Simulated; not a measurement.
## Mending a single-point calculation on HfO$_{2}$

System: HfO$_{2}$ (P4₂/nmc, 6 atoms in the cell).
Method of the first run: DFT, PBE, plane waves, PAW.

The structure derives from a Materials Project entry. Text and figures count atoms from 1; the logs count them from 0 in places.

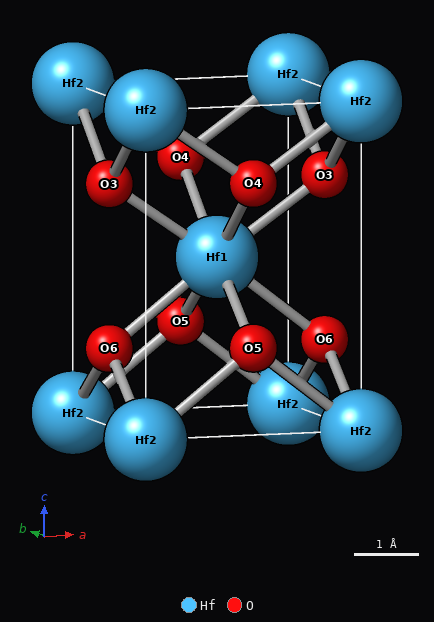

Figure 1. The structure as given in the input (ball-and-stick view of the cell of the calculation, seen slightly off an axis; atoms are numbered from 1 in the order of the input). An atom can appear more than once, as a periodic image.

The input, the first run:
```yaml
crystal:
  lattice:
    - [3.6043047991, 0.0, 0.0]
    - [0.0, 3.6043047991, 0.0]
    - [0.0, 0.0, 5.2639673039]
  atoms:
    - { symbol: Hf, position: [0.5, 0.5, 0.5] }
    - { symbol: Hf, position: [0.0, 0.0, 0.0] }
    - { symbol: O, position: [0.0, 0.5, 0.7359955198] }
    - { symbol: O, position: [0.5, 0.0, 0.7640044802] }
    - { symbol: O, position: [0.5, 0.0, 0.2640044802] }
    - { symbol: O, position: [0.0, 0.5, 0.2359955198] }
basis:
  ecutwfc: 420
kpoints:
  mp_grid: { grid: [6, 6, 4] }
hamiltonian:
  xc: pbe
scf:
  occupations: { method: gaussian, width: 0.05 }
  max_iter: "yes please"
output:
  forces: true
  eigenvalues: true
  stress: true
```

Command:
```bash
dft run input.yaml --threads 2 --pin off --max-ram 5120MiB --backend cpu --events-out ev --progress --plain --runs-dir out
```

Hardware: 2 threads of Arm Neoverse V2, 24 GiB of memory available, shared host.

Output (the first run):
```
Error: YAML parse error: error: line 21 column 13: invalid u64
  --> <input>:21:13
   |
19 | scf:
20 |   occupations: { method: gaussian, width: 0.05 }
21 |   max_iter: "yes please"
   |             ^ invalid u64
22 | output:
23 |   forces: true
   |
```

> What went wrong, and how is the input to be mended?

This input holds a deliberate fault: a value of the wrong type. The program refused the input: “YAML parse error: error: line 21 column 13: invalid u64 --> <input>:21:13 | 19 | scf: 20 | occupations: { method: gaussian, width: 0.05 } 21 | max_iter: "yes please" | ^ invalid u64 22 | output: 23 | forces: true |”

A run of the same system that converges differs from this input as follows (lines with − go, lines with + come):
```diff
-  max_iter: "yes please"
```

Output, shortened to warnings, some set-up lines, iterations and results (the second run):
```
Basis set: ecut = 420 eV, 1321 PW (Γ), exchange–correlation on 50×50×72 points (8 copies of the dense FFT grid, shifted against one another)
Symmetry: 16 space group operations
k-points: 30 of 144
Initial density: superposition of atomic densities (neutral atoms: chi_scale 0, normalization atom), corrected by the library's trained network
[...]
SCF iter   1: F=—  HF=-33722.749781 eV  |F-HF|=—  |Δ(HF+E_count)|=         —  Δρ=2.56e-3  dr2=2.51e-3  ethr=1.77e-3  ⟨swp⟩=5.6  Hψ=4385  notcnv=0
SCF iter   2: F=—  HF=-33722.750480 eV  |F-HF|=—  |Δ(HF+E_count)|=   6.99e-4  Δρ=1.15e-3  dr2=3.41e-4  ethr=3.30e-6  ⟨swp⟩=2.1  Hψ=2645  notcnv=0
SCF iter   3: F=—  HF=-33722.750884 eV  |F-HF|=—  |Δ(HF+E_count)|=   4.04e-4  Δρ=6.28e-4  dr2=1.44e-4  ethr=4.49e-7  ⟨swp⟩=2.0  Hψ=1999  notcnv=0
SCF iter   4: F=—  HF=-33722.751148 eV  |F-HF|=—  |Δ(HF+E_count)|=   2.65e-4  Δρ=1.60e-4  dr2=2.08e-5  ethr=1.89e-7  ⟨swp⟩=2.0  Hψ=2408  notcnv=0
SCF iter   5: F=—  HF=-33722.751338 eV  |F-HF|=—  |Δ(HF+E_count)|=   1.90e-4  Δρ=9.01e-5  dr2=5.65e-6  ethr=2.73e-8  ⟨swp⟩=2.0  Hψ=2304  notcnv=0
SCF iter   6: F=—  HF=-33722.751346 eV  |F-HF|=—  |Δ(HF+E_count)|=   8.37e-6  Δρ=2.38e-5  dr2=5.81e-7  ethr=7.43e-9  ⟨swp⟩=2.0  Hψ=2070  notcnv=0
SCF iter   7: F=-33722.751347 eV  HF=-33722.751347 eV  |F-HF|=9.11e-9  |Δ(HF+E_count)|=   7.87e-7  Δρ=3.58e-6  dr2=6.94e-9  ethr=1.32e-10  ⟨swp⟩=6.0  Hψ=6267  notcnv=0
SCF 1 converged in 7 iterations: F = -33722.751347 eV  dr2 = 6.94e-9
SCF converged after 7 iterations
Free energy (F): -33722.751347 eV
Harris-Foulkes:  -33722.751347 eV  (|F-HF|=9.11e-9)
Internal energy: -33722.751347 eV  (E = F + TS)
E sigma→0 (E₀):  -33722.751347 eV
Fermi energy:    16.929307 eV
--- Per-component energies (eV) ---
  E_band       = 28.760651
  E_kinetic    = 1536.132094
  E_local      = -11751.914741  (includes V_loc(G=0)·N_el)
  E_nonlocal   = -2295.639277
  E_hartree    = 5366.864592
  E_xc         = -893.666439
  E_vxc        = -907.167490  (∫ρ·V_xc dr)
  E_paw        = -14483.611860  (= ΣΔE_a)
  E_vpaw       = 2713.613723  (= ΣTr[D̂ρ^β])
  E_aug_tail   = 0.009917  (compensation charges beyond the density's cutoff)
  E_ewald      = -11200.925633
  E_smearing   = -0.000000  (= −TS)
  E_closure    = -0.000000  (closes the sum)
  Σ components = -33722.751347   (vs F -33722.751347, Δ=0.00e0)
--- Forces (eV/Å), atoms counted from 1 ---
  atom   1  Hf    -0.00000000     0.00000000    -0.00000000
  atom   2  Hf     0.00000000     0.00000000     0.00000000
  atom   3  O     -0.00000000     0.00000000    -0.29773979
  atom   4  O      0.00000000     0.00000000     0.29773979
  atom   5  O     -0.00000000     0.00000000     0.29773979
  atom   6  O      0.00000000     0.00000000    -0.29773979
  max |Σ_I F_I| component: 5.55e-17 eV/Å
--- Stress (GPa, compression-positive) ---
       -2.709426       0.000000      -0.000000
        0.000000      -2.709426       0.000000
       -0.000000       0.000000     -15.314355
  P = ⅓ Tr σ = -6.9111 GPa (-69.111 kbar)
```

The two runs side by side:

```tsv
quantity	the first run	the second run
outcome	refused	converged
free energy per atom (eV)	–	−5620.4586
gap on the mesh (eV)	–	3.69
pressure (GPa)	–	−6.91
volume per atom (Å³)	–	11.40
largest force (eV/Å)	–	0.298
SCF iterations	–	7
irreducible k-points	–	30
plane waves at Γ	–	1321
```

Notes on the second run: Spin–orbit coupling is left out, which matters for Hf.
